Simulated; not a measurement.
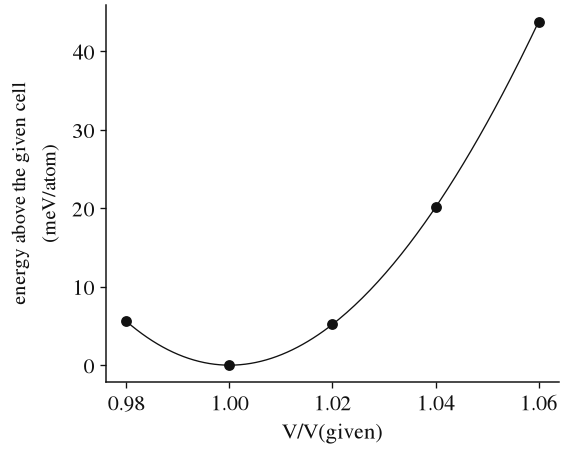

Plotted: energy above the given cell against V/V(given).

Calculation: plane-wave density functional theory, PAW datasets, Gaussian smearing 0.05 eV: equation of state, the given zero-pressure cell scaled in volume with shape and atoms relaxed. Level: r2SCAN with rVV10, no spin polarisation. The state reached is without moments.

> For which of these solids was it computed?
A. ThB₂Pt₂C, I4/mmm (No. 139), 13.2 Å³/atom
B. Th₂SbN₂, I4/mmm (No. 139), 22.5 Å³/atom
C. ThOs₂, Fd-3m (No. 227), 18.8 Å³/atom

C, ThOs₂: energy above the given cell from 0.00 meV/atom to 43.78 meV/atom. The others give: Th₂SbN₂, energy above the given cell from 0.00 meV/atom to 9.05 meV/atom; ThB₂Pt₂C, energy above the given cell from 0.00 meV/atom to 31.18 meV/atom.

For Th₂SbN₂, limits of the calculation: no spin-orbit coupling, which matters for these elements.

For ThB₂Pt₂C, limits of the calculation: no spin-orbit coupling, which matters for these elements.

For ThOs₂, limits of the calculation: no spin-orbit coupling, which matters for these elements.

Time and hardware: 15 of the runs behind this (inputs of 5 to 6 atoms) needed 2.4 to 46 s of wall time each (median 15 s), on 8 threads of Arm Neoverse N1 or Arm Neoverse V2. The hosts were shared, so the times are rough. The program was a development build.
